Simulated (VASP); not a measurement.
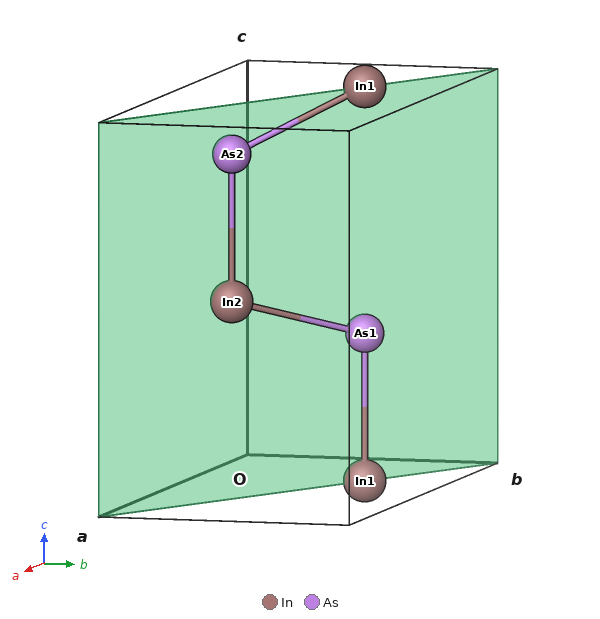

The shaded plane is a symmetry element of the crystal. Crystal: InAs, the end point of a relaxation with VASP Kohn-Sham DFT of a periodic cell, BLYP, VASP PAW PBE potentials, recommended in VASP 6.6.1. Geometry calculated from the standardised cell; symmetry tolerance 0.002 Å.

a = 4.459 Å, b = 4.459 Å, c = 7.333 Å, α = 90.00°, β = 90.00°, γ = 120.00°.

| atom | x | y | z |
| --- | --- | --- | --- |
| In1 | 0.3333 | 0.6667 | 0.0007 |
| In2 | 0.6667 | 0.3333 | 0.5007 |
| As1 | 0.3333 | 0.6667 | 0.3748 |
| As2 | 0.6667 | 0.3333 | 0.8748 |

Is it a mirror or a glide plane, and what is the operation?

Answer. It is a mirror plane, parallel to (1 1 0), through (1/2, 1/2, 1/2): x, y, z → −y+1, −x+1, z.

Onto which atom does it carry each atom (up to whole multiples of a, b and c)?

Answer. In1 → In1, In2 → In2, As1 → As1, As2 → As2.

The BLYP cell relaxation behind this (4 atoms in its input) took 11 min (wall time) on one MPI rank of Intel Xeon Platinum 8175M (Skylake/Cascade Lake). The command was `mpirun -np 1 vasp_std > vasp.out`. The host was shared with other jobs, which can slow a run.
